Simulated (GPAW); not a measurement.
# Ta (Im-3m) in GPAW: a series of runs, part 2 of 3

GPAW 26.7.0. Earlier steps stand in the parts before.

### 4 Single point, PBE

run.py reads:

```python
from ase import Atoms
from ase.dft.bandgap import bandgap
from ase.io import write
from ase.units import GPa
from gpaw import GPAW, PW

atoms = Atoms(['Ta'],
              cell=[[-1.65128, 1.65128, 1.65128],
                    [1.65128, -1.65128, 1.65128],
                    [1.65128, 1.65128, -1.65128]],
              scaled_positions=[[0.0, 0.0, 0.0]],
              pbc=True)

calc = GPAW(mode=PW(600),
            xc='PBE',
            kpts={'size': (11, 11, 11), 'gamma': True},
            occupations={'name': 'methfessel-paxton', 'order': 0, 'width': 0.015},
            nbands=15,
            convergence={'density': 1e-05, 'energy': 1e-05},
            maxiter=150,
            txt='gpaw.txt')
atoms.calc = calc
energy = atoms.get_potential_energy()
forces = atoms.get_forces()
stress = atoms.get_stress()
calc.write('gs.gpw')
write('result.traj', atoms)
print(f'Energy: {energy:.6f} eV')
print('Forces (eV/A):')
print(forces.round(4))
print('Stress (GPa):', (stress / GPa).round(3))
print('Fermi level:', round(calc.get_fermi_level(), 4), 'eV')
print(f'Gap: {bandgap(calc)[0]:.4f} eV, direct: {bandgap(calc, direct=True)[0]:.4f} eV')
```

Potentials or basis: GPAW PAW data sets (gpaw-data 1.2.1), pw.

Run with:

```console
> OMP_NUM_THREADS=1 python run.py
```

gpaw.txt:

```text
__  _  _
 | _ |_)|_||  |
 |__||  | ||/\| - 26.7.0

Input parameters:
  mode=PW(ecut=600.0),
  convergence={'density': 1e-05, 'energy': 1e-05},
  kpts=MonkhorstPack(size=(11, 11, 11), gamma=True),
  maxiter=150,
  nbands=15,
  occupations=Occupations(name='methfessel-paxton', order=0, width=0.015),
  xc=XC(name='PBE')

Diagonalizing LCAO Hamiltonian
Converting LCAO to pw mode

       Ta

Atoms  # Å, Bohr magnetons
|   | symbol |        x |        y |        z |    initial magnetic moments |
|---|--------|----------|----------|----------|-----------------------------|
| 0 |     Ta | 0.000000 | 0.000000 | 0.000000 | ( 0.0000,  0.0000,  0.0000) |

Unit cell  # Å
| periodic |         x |         y |         z |  lengths |     angles |
|----------|-----------|-----------|-----------|----------|------------|
|      yes | -1.651280 |  1.651280 |  1.651280 | 2.860101 | 109.471221 |
|      yes |  1.651280 | -1.651280 |  1.651280 | 2.860101 | 109.471221 |
|      yes |  1.651280 |  1.651280 | -1.651280 | 2.860101 | 109.471221 |

Number of symmetries: 48
Symmetry operations  # r_c * U_cc + t_c -> r_c
|    | kind |            matrix            |
|----|------|------------------------------|
|  0 |  σ   |  1, 1, 1,  0, 0,-1,  0,-1, 0 |
|  1 |  C4  |  1, 1, 1,  0, 0,-1, -1, 0, 0 |
|  2 |  C2  |  1, 1, 1,  0,-1, 0,  0, 0,-1 |
|  3 |  S6  |  1, 1, 1,  0,-1, 0, -1, 0, 0 |
|  4 |  S6  |  1, 1, 1, -1, 0, 0,  0, 0,-1 |
|  5 |  C4  |  1, 1, 1, -1, 0, 0,  0,-1, 0 |
|  6 |  E   |  1, 0, 0,  0, 1, 0,  0, 0, 1 |
|  7 |  σ   |  1, 0, 0,  0, 1, 0, -1,-1,-1 |
|  8 |  σ   |  1, 0, 0,  0, 0, 1,  0, 1, 0 |
|  9 |  C3  |  1, 0, 0,  0, 0, 1, -1,-1,-1 |
| 10 |  C3  |  1, 0, 0, -1,-1,-1,  0, 1, 0 |
| 11 |  σ   |  1, 0, 0, -1,-1,-1,  0, 0, 1 |
| 12 |  σ   |  0, 1, 0,  1, 0, 0,  0, 0, 1 |
| 13 |  C2  |  0, 1, 0,  1, 0, 0, -1,-1,-1 |
| 14 |  C3  |  0, 1, 0,  0, 0, 1,  1, 0, 0 |
| 15 |  S4  |  0, 1, 0,  0, 0, 1, -1,-1,-1 |
| 16 |  S4  |  0, 1, 0, -1,-1,-1,  1, 0, 0 |
| 17 |  C3  |  0, 1, 0, -1,-1,-1,  0, 0, 1 |
| 18 |  C3  |  0, 0, 1,  1, 0, 0,  0, 1, 0 |
| 19 |  S4  |  0, 0, 1,  1, 0, 0, -1,-1,-1 |
| 20 |  σ   |  0, 0, 1,  0, 1, 0,  1, 0, 0 |
| 21 |  C3  |  0, 0, 1,  0, 1, 0, -1,-1,-1 |
| 22 |  C2  |  0, 0, 1, -1,-1,-1,  1, 0, 0 |
| 23 |  S4  |  0, 0, 1, -1,-1,-1,  0, 1, 0 |
| 24 |  C4  |  0, 0,-1,  1, 1, 1,  0,-1, 0 |
| 25 |  σ   |  0, 0,-1,  1, 1, 1, -1, 0, 0 |
| 26 |  S6  |  0, 0,-1,  0,-1, 0,  1, 1, 1 |
| 27 |  C2  |  0, 0,-1,  0,-1, 0, -1, 0, 0 |
| 28 |  C4  |  0, 0,-1, -1, 0, 0,  1, 1, 1 |
| 29 |  S6  |  0, 0,-1, -1, 0, 0,  0,-1, 0 |
| 30 |  S6  |  0,-1, 0,  1, 1, 1,  0, 0,-1 |
| 31 |  C4  |  0,-1, 0,  1, 1, 1, -1, 0, 0 |
| 32 |  C4  |  0,-1, 0,  0, 0,-1,  1, 1, 1 |
| 33 |  S6  |  0,-1, 0,  0, 0,-1, -1, 0, 0 |
| 34 |  σ   |  0,-1, 0, -1, 0, 0,  1, 1, 1 |
| 35 |  C2  |  0,-1, 0, -1, 0, 0,  0, 0,-1 |
| 36 |  C2  | -1, 0, 0,  1, 1, 1,  0, 0,-1 |
| 37 |  S6  | -1, 0, 0,  1, 1, 1,  0,-1, 0 |
| 38 |  S6  | -1, 0, 0,  0, 0,-1,  1, 1, 1 |
| 39 |  C2  | -1, 0, 0,  0, 0,-1,  0,-1, 0 |
| 40 |  C2  | -1, 0, 0,  0,-1, 0,  1, 1, 1 |
| 41 |  i   | -1, 0, 0,  0,-1, 0,  0, 0,-1 |
| 42 |  S4  | -1,-1,-1,  1, 0, 0,  0, 1, 0 |
| 43 |  C3  | -1,-1,-1,  1, 0, 0,  0, 0, 1 |
| 44 |  C3  | -1,-1,-1,  0, 1, 0,  1, 0, 0 |
| 45 |  σ   | -1,-1,-1,  0, 1, 0,  0, 0, 1 |
| 46 |  S4  | -1,-1,-1,  0, 0, 1,  1, 0, 0 |
| 47 |  C2  | -1,-1,-1,  0, 0, 1,  0, 1, 0 |

BZ-sampling:
  Number of BZ points: 1331
  Number of IBZ points: 56

  Monkhorst-Pack size: [11, 11, 11]
  Monkhorst-Pack shift: [0, 0, 0]

K-points  # in reciprocal-cell coordinates
|     |                                coordinates |     weight |
|-----|--------------------------------------------|------------|
|   0 | (  0.00000000,   0.00000000,   0.00000000) | 0.00075131 |
|   1 | (  0.09090909,   0.00000000,   0.00000000) | 0.00901578 |
|   2 | (  0.09090909,   0.09090909,  -0.09090909) | 0.00450789 |
|   3 | (  0.18181818,   0.00000000,  -0.09090909) | 0.01803156 |
|   4 | (  0.18181818,   0.00000000,   0.00000000) | 0.00901578 |
|   5 | (  0.18181818,   0.09090909,  -0.09090909) | 0.01803156 |
|   6 | (  0.18181818,   0.18181818,  -0.18181818) | 0.00450789 |
|   7 | (  0.27272727,  -0.09090909,  -0.09090909) | 0.00601052 |
|   8 | (  0.27272727,   0.00000000,  -0.09090909) | 0.03606311 |
|   9 | (  0.27272727,   0.00000000,   0.00000000) | 0.00901578 |
| ... |                                            |            |
|  55 | (  0.45454545,   0.45454545,   0.45454545) | 0.00601052 |

Plane wave coefficients: 615
Cutoff: 600.0 eV

Spin-components: 1 (collinear spins)
Bands:           15
Projectors:      6
Spin-degeneracy: 2
Datatype:        complex128

Parallelization:
  kpt:    1
  domain: 1
  band:   1

Density:
  Valence electrons: 13.0
  Components: 1
  Grid points: [18 18 18]
  Charge: 0.0  # |e|

Potential:
  Grid points: [18 18 18]

species:
  Ta:
    name:    Tantalum
    Z:       73.0
    valence: 13
    core:    60
    charge:  0.0  # [|e|]
    compensation charges:
      type: gauss
      rc: 0.42  # [Å]
      lmax: 2
    cutoffs:
      filter: 2.36  # [Å]
      core: 3.45  # [Å]
    projectors
    | kind |    occ | energy [eV] | rcut [Å] |
    |------|--------|-------------|----------|
    |   5s |  2.000 |     -72.790 |    1.365 |
    |   6s |  2.000 |      -5.429 |    1.365 |
    |   5p |  6.000 |     -39.427 |    1.349 |
    |   6p |  0.000 |      -1.396 |    1.349 |
    |   5d |  3.000 |      -3.603 |    1.307 |
    |    d |        |      23.609 |    1.307 |

    Using partial waves for Ta as LCAO basis

Reference energy: -424172.441401  # eV

eigensolver:
  PPCG
  Converge bands: occupied
  niter=2

density mixing:
  MSR1-Mixer
  Pratt-step length: 0.05
  Maximum mixing coefficient: 0.75
  Old densities: 10
  SVD Regularization: 0.005
  Good broyden scale: 1.0
  Trust region scale: 1.0
  Backstep threshold: 4.0
  History deletion threshold: 6.0
  Fourier metric: weight=20.0, sigma=0.015

occupation numbers:
  Methfessel-Paxton:
    width: 0.0150  # eV
    order: 0

poisson solver:
  ecut: 4800.0  # eV

xc functional:
  name: PBE with 2 nearest neighbor stencil

convergence criteria:
- Maximum integral of absolute [dens]ity change: 1e-05 electrons / valence electron
- Maximum [total energy] change in last 3 cyles: 1e-05 eV / valence electron
- Maximum integral of absolute [eigenst]ate change: 4e-08 eV^2 / valence electron
maximum number of iterations: 150

SCF iterations
|iter     | |      energy | eigst |  dens |
|---------|-|-------------|-------|-------|
|iter:   1| |  -10.011529 | -0.12 |       |
|iter:   2| |   -9.985999 | -3.17 | -1.29 |
|iter:   3| |   -9.865061 | -2.08 | -1.32 |
|iter:   4| |   -9.869981 | -3.49 | -2.00 |
|iter:   5| |   -9.871622 | -4.33 | -2.37 |
|iter:   6| |   -9.871621 | -7.01 | -3.72 |
|iter:   7| |   -9.871621c| -7.72c| -4.26 |
|iter:   8| |   -9.871621c| -9.64c| -5.52c|

Converged in 8 steps
Energy contributions relative to reference atoms: (reference = -424172.441401)

Energy contributions:
  Kinetic:           8.085406
  Coulomb:          -8.498845
  Zero:             -0.251471
  External:          0.000000
  Xc:               -9.206688
  Entropy:          -0.000048
  Spinorbit:         0.000000
  ----------------------------
  Free energy:      -9.871645
  Extrapolated:     -9.871621

dipole moment: (-5.931424, -5.931424, -5.931424)  # |e|*Ang

Fermi level: 11.773
Eigenvalues  # (at kpt = [0.000, 0.000, 0.000])
| band index |      eig [eV] | occ [0-2] |
|------------|---------------|-----------|
|          0 |       -55.131 |     2.000 |
|          1 |       -21.281 |     2.000 |
|          2 |       -21.281 |     2.000 |
|          3 |       -21.281 |     2.000 |
|          4 |         3.948 |     2.000 |
|          5 |        12.559 |     0.000 |
|          6 |        12.559 |     0.000 |
|          7 |        12.559 |     0.000 |
|          8 |        15.800 |     0.000 |
|          9 |        15.800 |     0.000 |
|         10 |        26.663 |     0.000 |
|         11 |        26.663 |     0.000 |
|         12 |        26.663 |     0.000 |
|        ... |               |           |
|         14 |        37.752 |     0.000 |

No gap
No difference between direct/indirect transitions

Forces  # eV/Ang
|       x |       y |       z |
|---------|---------|---------|
| 0.00000 | 0.00000 | 0.00000 |  # Ta   0

Stress tensor  # eV/Ang^3
|         x |         y |         z |
|-----------|-----------|-----------|
| -0.014555 | -0.000000 |  0.000000 |
| -0.000000 | -0.014555 |  0.000000 |
|  0.000000 |  0.000000 | -0.014555 |

# Writing to gs.gpw (mode='')
```

Wall time 12 s (1 thread of Arm Neoverse V1, shared host); peak memory 0.14 GiB.

What came out:

```yaml
Free_energy: -9.8716 eV
Pressure: 2.3 GPa
Band_gap_on_the_k_mesh: none (metal or under the smearing width)
```

### 5 Single point, PBE

run.py: that of step 4 with these lines changed.

```diff
@@ -3,4 +3,5 @@
 from ase.io import write
-from ase.units import GPa
+from ase.units import Bohr, GPa
 from gpaw import GPAW, PW
+from gpaw.elf import elf_from_dft_calculation
 
@@ -16,3 +17,3 @@
             kpts={'size': (11, 11, 11), 'gamma': True},
-            occupations={'name': 'methfessel-paxton', 'order': 0, 'width': 0.015},
+            occupations={'name': 'methfessel-paxton', 'order': 0, 'width': 0.016},
             nbands=15,
@@ -33 +34,6 @@
 print(f'Gap: {bandgap(calc)[0]:.4f} eV, direct: {bandgap(calc, direct=True)[0]:.4f} eV')
+
+# fields on the real-space grid
+write('density.cube', atoms, data=calc.get_pseudo_density() * Bohr**3)
+write('potential.cube', atoms, data=calc.get_electrostatic_potential())
+write('elf.cube', atoms, data=elf_from_dft_calculation(calc).data)
```

Potentials or basis: GPAW PAW data sets (gpaw-data 1.2.1), pw.

Run with:

```console
> OMP_NUM_THREADS=1 python run.py
```

gpaw.txt:

```text
__  _  _
 | _ |_)|_||  |
 |__||  | ||/\| - 26.7.0

Input parameters:
  mode=PW(ecut=600.0),
  convergence={'density': 1e-05, 'energy': 1e-05},
  kpts=MonkhorstPack(size=(11, 11, 11), gamma=True),
  maxiter=150,
  nbands=15,
  occupations=Occupations(name='methfessel-paxton', order=0, width=0.016),
  xc=XC(name='PBE')

Diagonalizing LCAO Hamiltonian
Converting LCAO to pw mode

       Ta

Atoms  # Å, Bohr magnetons
|   | symbol |        x |        y |        z |    initial magnetic moments |
|---|--------|----------|----------|----------|-----------------------------|
| 0 |     Ta | 0.000000 | 0.000000 | 0.000000 | ( 0.0000,  0.0000,  0.0000) |

Unit cell  # Å
| periodic |         x |         y |         z |  lengths |     angles |
|----------|-----------|-----------|-----------|----------|------------|
|      yes | -1.651280 |  1.651280 |  1.651280 | 2.860101 | 109.471221 |
|      yes |  1.651280 | -1.651280 |  1.651280 | 2.860101 | 109.471221 |
|      yes |  1.651280 |  1.651280 | -1.651280 | 2.860101 | 109.471221 |

Number of symmetries: 48
Symmetry operations  # r_c * U_cc + t_c -> r_c
|    | kind |            matrix            |
|----|------|------------------------------|
|  0 |  σ   |  1, 1, 1,  0, 0,-1,  0,-1, 0 |
|  1 |  C4  |  1, 1, 1,  0, 0,-1, -1, 0, 0 |
|  2 |  C2  |  1, 1, 1,  0,-1, 0,  0, 0,-1 |
|  3 |  S6  |  1, 1, 1,  0,-1, 0, -1, 0, 0 |
|  4 |  S6  |  1, 1, 1, -1, 0, 0,  0, 0,-1 |
|  5 |  C4  |  1, 1, 1, -1, 0, 0,  0,-1, 0 |
|  6 |  E   |  1, 0, 0,  0, 1, 0,  0, 0, 1 |
|  7 |  σ   |  1, 0, 0,  0, 1, 0, -1,-1,-1 |
|  8 |  σ   |  1, 0, 0,  0, 0, 1,  0, 1, 0 |
|  9 |  C3  |  1, 0, 0,  0, 0, 1, -1,-1,-1 |
| 10 |  C3  |  1, 0, 0, -1,-1,-1,  0, 1, 0 |
| 11 |  σ   |  1, 0, 0, -1,-1,-1,  0, 0, 1 |
[... 144 lines left out ...]

SCF iterations
|iter     | |      energy | eigst |  dens |
|---------|-|-------------|-------|-------|
|iter:   1| |  -10.011543 | -0.12 |       |
|iter:   2| |   -9.986003 | -3.17 | -1.29 |
|iter:   3| |   -9.865027 | -2.08 | -1.32 |
|iter:   4| |   -9.869974 | -3.50 | -2.00 |
|iter:   5| |   -9.871624 | -4.33 | -2.37 |
|iter:   6| |   -9.871622 | -7.02 | -3.72 |
|iter:   7| |   -9.871623c| -7.72c| -4.26 |
|iter:   8| |   -9.871623c| -9.64c| -5.51c|

Converged in 8 steps
Energy contributions relative to reference atoms: (reference = -424172.441401)

Energy contributions:
  Kinetic:           8.085306
  Coulomb:          -8.498728
  Zero:             -0.251474
  External:          0.000000
  Xc:               -9.206702
  Entropy:          -0.000051
  Spinorbit:         0.000000
  ----------------------------
  Free energy:      -9.871648
  Extrapolated:     -9.871623

dipole moment: (-5.931424, -5.931424, -5.931424)  # |e|*Ang

Fermi level: 11.774
Eigenvalues  # (at kpt = [0.000, 0.000, 0.000])
| band index |      eig [eV] | occ [0-2] |
|------------|---------------|-----------|
|          0 |       -55.131 |     2.000 |
|          1 |       -21.281 |     2.000 |
|          2 |       -21.281 |     2.000 |
|          3 |       -21.281 |     2.000 |
|          4 |         3.948 |     2.000 |
|          5 |        12.559 |     0.000 |
|          6 |        12.559 |     0.000 |
|          7 |        12.559 |     0.000 |
|          8 |        15.800 |     0.000 |
|          9 |        15.800 |     0.000 |
|         10 |        26.663 |     0.000 |
|         11 |        26.663 |     0.000 |
|         12 |        26.663 |     0.000 |
|        ... |               |           |
|         14 |        37.752 |     0.000 |

No gap
No difference between direct/indirect transitions

Forces  # eV/Ang
|       x |        y |       z |
|---------|----------|---------|
| 0.00000 | -0.00000 | 0.00000 |  # Ta   0

Stress tensor  # eV/Ang^3
|         x |         y |         z |
|-----------|-----------|-----------|
| -0.014554 | -0.000000 | -0.000000 |
| -0.000000 | -0.014554 |  0.000000 |
| -0.000000 |  0.000000 | -0.014554 |

# Writing to gs.gpw (mode='')
```

stdout:

```text
Energy: -9.871623 eV
Forces (eV/A):
[[ 0. -0.  0.]]
Stress (GPa): [-2.332 -2.332 -2.332  0.    -0.    -0.   ]
Fermi level: 11.7742 eV
Gap: 0.0000 eV, direct: 0.0000 eV
```

Run time: 13 s. Hardware: 1 thread of Arm Neoverse V1, shared host; peak memory 0.14 GiB.

What came out:

```
Free energy            : -9.8716 eV
Pressure               : 2.3 GPa
Band gap on the k mesh : none (metal or under the smearing width)
```

The maps below are laid out on the conventional cell.

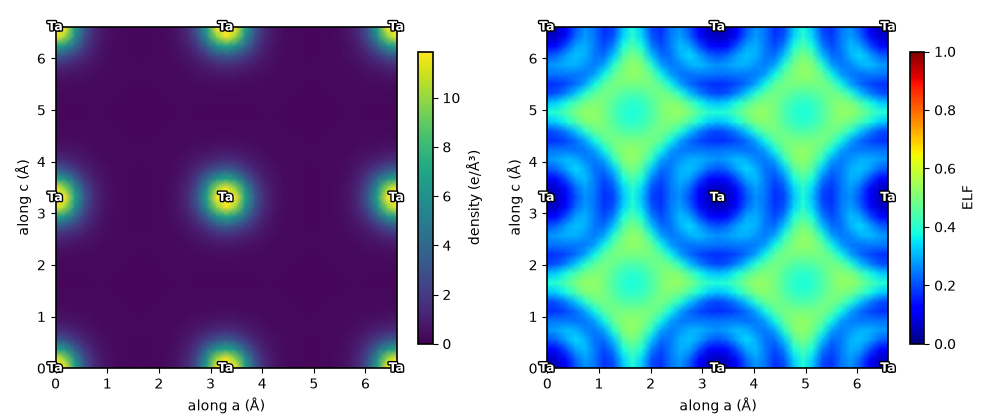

Density (left) and ELF (right) in the ac plane at y = 0.000 (fractional), which holds Ta. Only atoms in the plane are labelled; the density scale stops at 11.88 e/Å³. Both are smooth PAW fields of the valence electrons: close to the nuclei they are not physical.

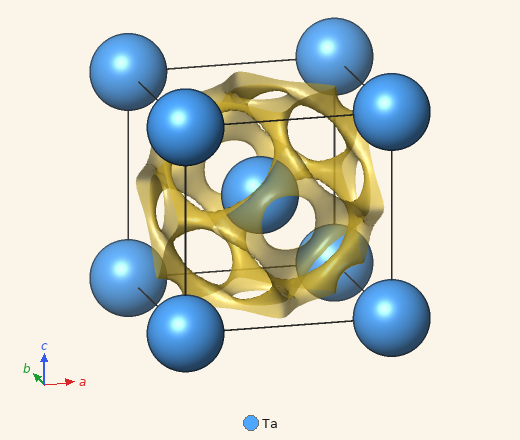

Surface of ELF = 0.46, just under the lower of the main maxima, in one cell; it is cut at the cell's faces.

ELF peaks at 0.52 between the atoms, 1.8 Å from Ta.

The run has no spin-orbit coupling, so splittings on Ta are missing.

(Continued in part 3 of 3.)
